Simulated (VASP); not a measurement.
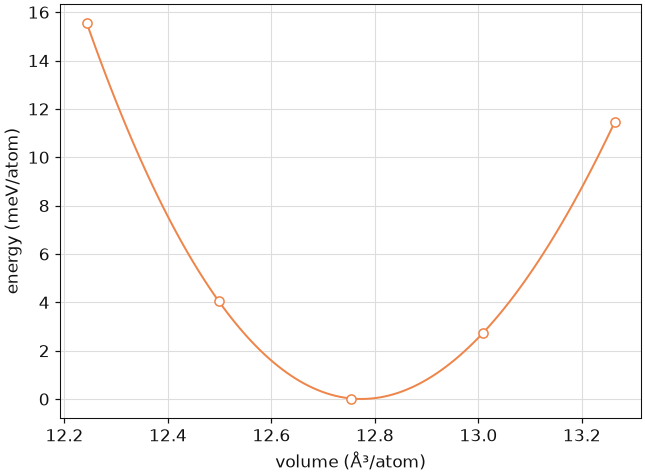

The plot gives the computed energy against volume for KTaO₃, space group Pm-3m (No. 221).

The given structure:
```yaml
crystal:
  lattice:
    - [3.99515, 0.00000, 0.00000]
    - [0.00000, 3.99515, 0.00000]
    - [0.00000, 0.00000, 3.99515]
  atoms:
    - { symbol: Ta, position: [0.00000, 0.00000, 0.00000] }
    - { symbol: K, position: [0.50000, 0.50000, 0.50000] }
    - { symbol: O, position: [0.00000, 0.00000, 0.50000] }
    - { symbol: O, position: [0.00000, 0.50000, 0.00000] }
    - { symbol: O, position: [0.50000, 0.00000, 0.00000] }
```

Computed with VASP 6.6.1: plane-wave DFT, no spin polarisation; energies at scaled volumes of the given cell, shape and fractions fixed, counted from the fit's minimum, third-order Birch-Murnaghan fit. Level: r2SCAN.

| setting | value |
| --- | --- |
| k mesh | 6×6×6 |
| occupations | Gaussian |
| smearing width | 0.02 eV |
| potentials | VASP PAW PBE potentials, recommended |
| wave cutoff | 520 eV |

This calculation gives: equilibrium volume 12.77 Å³/atom and bulk modulus 209 GPa.

Now the level changes from r2SCAN to PBE. Predict the effect.

The equilibrium volume rises from 12.77 to 13.09 Å³/atom (+2.5 %) and the bulk modulus falls from 209 to 188 GPa (−10 %).

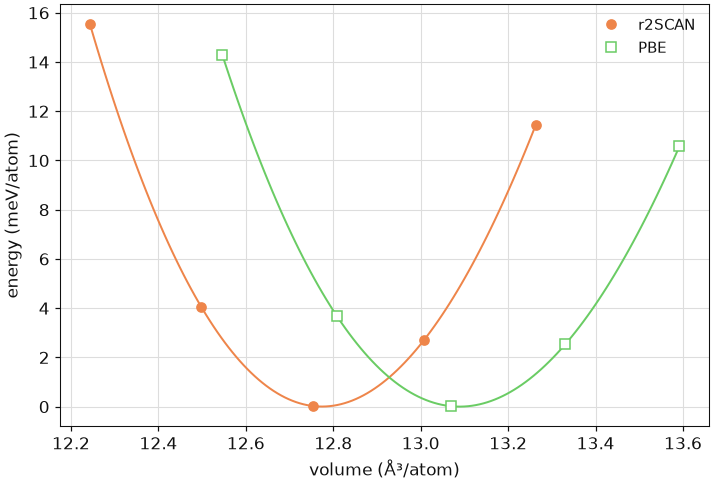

The two results together.

V0 and the bulk modulus come from third-order Birch–Murnaghan fits.

Wall-clock times with 5 atoms in the input: PBE equation of state (6 runs), 24 s to 2.4 min each on 2 MPI ranks of Intel Xeon Platinum 8375C (Ice Lake); r2SCAN equation of state (6 runs), 70 s to 5.9 min each on 2 MPI ranks of Intel Xeon Platinum 8488C (Sapphire Rapids). Launch command: `mpirun -np 2 vasp_std > vasp.out`. Each time covers all that its run computed. The hosts were shared with other jobs.
